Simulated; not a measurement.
**A series of single points on GaN**

System: GaN (4 atoms in the cell).
Method: DFT PBE, scalar-relativistic, plane waves, PAW, no spin polarisation.

The 5 runs differ only in the geometry, by a strain of the cell at fixed fractional positions. Against run 3, the strain is εzz = η. The structure derives from an entry of the Crystallography Open Database.

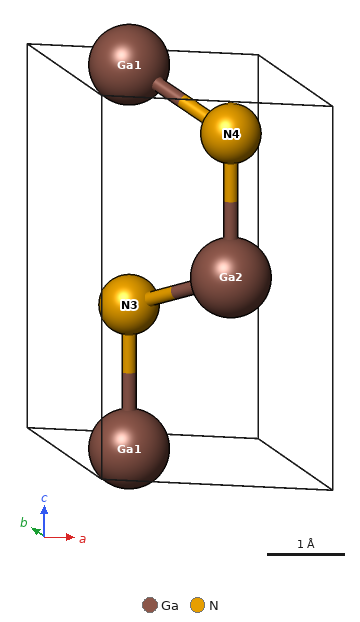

Figure 1. The structure of run 3 (ball-and-stick view of the cell of the calculation, seen slightly off an axis; atoms are numbered from 1 in the order of the input).

**Input of run 3**
```yaml
crystal:
  lattice:
    - [3.0845996707, 0.0, 0.0]
    - [-1.5422998354, 2.6713416753, 0.0]
    - [0.0, 0.0, 5.166]
  atoms:
    - { symbol: Ga, position: [0.3333333333, 0.6666666667, 0.0] }
    - { symbol: Ga, position: [0.6666666667, 0.3333333333, 0.5] }
    - { symbol: "N", position: [0.3333333333, 0.6666666667, 0.375] }
    - { symbol: "N", position: [0.6666666667, 0.3333333333, 0.875] }
basis:
  ecutwfc: 420
kpoints:
  mp_grid: { grid: [12, 12, 6] }
hamiltonian:
  xc: pbe
scf:
  occupations: { method: gaussian, width: 0.05 }
output:
  forces: true
  stress: true
  eigenvalues: true
```

Command:
```bash
dft run input.yaml --threads 1 --pin off --max-ram 1228MiB --backend cpu --events-out ev --progress --plain --runs-dir out
```

Run 4 differs from it as follows:
```diff
-    - [0.0, 0.0, 5.166]
+    - [0.0, 0.0, 5.24349]
```

**Results, with one run withheld**

| run | strain parameter η (%) | free energy per atom, from the lowest run given (meV) | pressure (GPa) | gap on the mesh (eV) |
| --- | --- | --- | --- | --- |
| 1 | −3.0000 | 57.47 | 29.87 | 2.57 |
| 2 | −1.5000 | 30.57 | 25.48 | 2.42 |
| 3 | 0.0000 | 12.73 | 21.56 | 2.26 |
| 4 | 1.5000 | ? | ? | ? |
| 5 | 3.0000 | 0.00 | 14.92 | 1.92 |

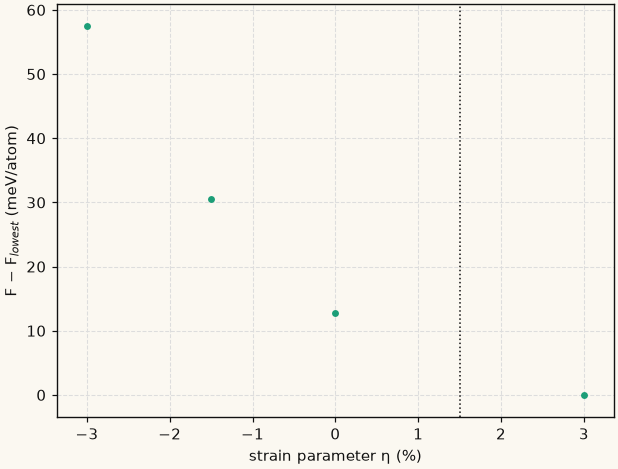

Figure 2. Free energy per atom of the runs given; the dotted line marks run 4.

Estimate the energy of run 4 from the others.

A quadratic polynomial in the coordinate, fitted to the 4 runs given, misses them by at most 0.31 meV per atom. With x = η + 0.3750, it reads F = 16.335 − 10.902 x + 1.7997 x² (meV per atom). At run 4 it gives 2.22 meV per atom, and the run itself gives 2.86. The fit has its minimum at η = 2.6538 %. The gap on the mesh goes, without turning, from 2.57 eV in run 1 to 1.92 eV in run 5; run 4 has 2.09 eV. These are gaps of this functional on this mesh, which can miss the band edges; they aren't the measured gap.

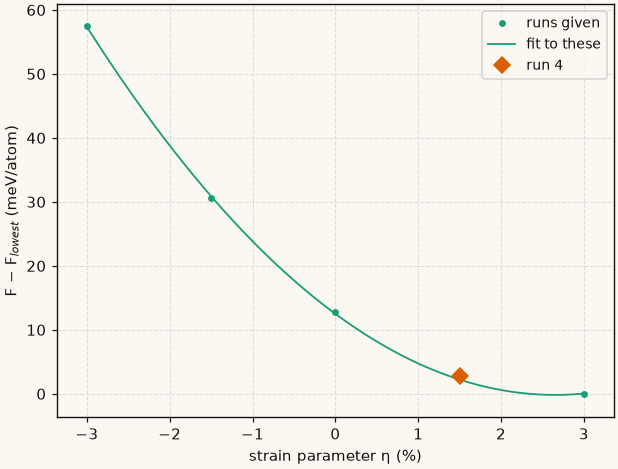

Figure 3. The fit and the withheld run.

**Output, shortened to warnings, some set-up lines, iterations and results (run 4)**
```
Basis set: ecut = 420 eV, 845 PW (Γ), exchange–correlation on 48×48×72 points (8 copies of the dense FFT grid, shifted against one another)
Symmetry: 12 space group operations
k-points: 76 of 864 (time reversal used)
Initial density: superposition of atomic densities (neutral atoms: chi_scale 0, normalization atom), corrected by the library's trained network
[...]
SCF iter   1: F=—  HF=-8335.577042 eV  |F-HF|=—  |Δ(HF+E_count)|=         —  Δρ=1.04e-3  dr2=2.09e-4  ethr=1.77e-3  ⟨swp⟩=5.2  Hψ=6757  notcnv=0
SCF iter   2: F=—  HF=-8335.577601 eV  |F-HF|=—  |Δ(HF+E_count)|=   5.59e-4  Δρ=5.30e-4  dr2=5.00e-5  ethr=5.81e-7  ⟨swp⟩=2.1  Hψ=3637  notcnv=0
SCF iter   3: F=—  HF=-8335.577747 eV  |F-HF|=—  |Δ(HF+E_count)|=   1.46e-4  Δρ=2.11e-4  dr2=1.10e-5  ethr=1.39e-7  ⟨swp⟩=2.0  Hψ=2984  notcnv=0
SCF iter   4: F=—  HF=-8335.577761 eV  |F-HF|=—  |Δ(HF+E_count)|=   1.39e-5  Δρ=5.74e-5  dr2=1.17e-6  ethr=3.04e-8  ⟨swp⟩=2.0  Hψ=3011  notcnv=0
SCF iter   5: F=—  HF=-8335.577762 eV  |F-HF|=—  |Δ(HF+E_count)|=   1.73e-6  Δρ=2.08e-5  dr2=1.34e-7  ethr=3.25e-9  ⟨swp⟩=2.3  Hψ=2849  notcnv=0
SCF iter   6: F=-8335.577763 eV  HF=-8335.577763 eV  |F-HF|=5.15e-10  |Δ(HF+E_count)|=   2.59e-7  Δρ=8.03e-6  dr2=2.48e-8  ethr=2.78e-10  ⟨swp⟩=5.0  Hψ=7360  notcnv=0
SCF 1 converged in 6 iterations: F = -8335.577763 eV  dr2 = 2.48e-8
SCF converged after 6 iterations
Free energy (F): -8335.577763 eV
Harris-Foulkes:  -8335.577763 eV  (|F-HF|=5.15e-10)
Internal energy: -8335.577763 eV  (E = F + TS)
E sigma→0 (E₀):  -8335.577763 eV
Fermi energy:    11.686895 eV
--- Per-component energies (eV) ---
  E_band       = 17.460615
  E_kinetic    = 499.428798
  E_local      = -3816.149246  (includes V_loc(G=0)·N_el)
  E_nonlocal   = 949.131864
  E_hartree    = 1764.696124
  E_xc         = -259.477489
  E_vxc        = -270.772197  (∫ρ·V_xc dr)
  E_paw        = -4240.288754  (= ΣΔE_a)
  E_vpaw       = -873.568759  (= ΣTr[D̂ρ^β])
  E_aug_tail   = -0.000021  (compensation charges beyond the density's cutoff)
  E_ewald      = -3232.919039
  E_smearing   = -0.000000  (= −TS)
  E_closure    = 0.000000  (closes the sum)
  Σ components = -8335.577763   (vs F -8335.577763, Δ=0.00e0)
--- Forces (eV/Å), atoms counted from 1 ---
  atom   1  Ga     0.00000000     0.00000000     0.43495211
  atom   2  Ga     0.00000000     0.00000000     0.43495211
  atom   3  N     -0.00000000     0.00000000    -0.43495747
  atom   4  N      0.00000000     0.00000000    -0.43495747
  max |Σ_I F_I| component: 1.07e-5 eV/Å
--- Stress (GPa, compression-positive) ---
       23.964563      -0.000000       0.000000
       -0.000000      23.964563      -0.000000
        0.000000       0.000000       6.231568
  P = ⅓ Tr σ = 18.0536 GPa (180.536 kbar)
```

Timing: 5 timed runs behind this (PBE single point; inputs of 4 atoms) needed 3.1 to 3.7 s of wall time each (median 3.2 s), on one thread (processor not recorded). The program was a development build.
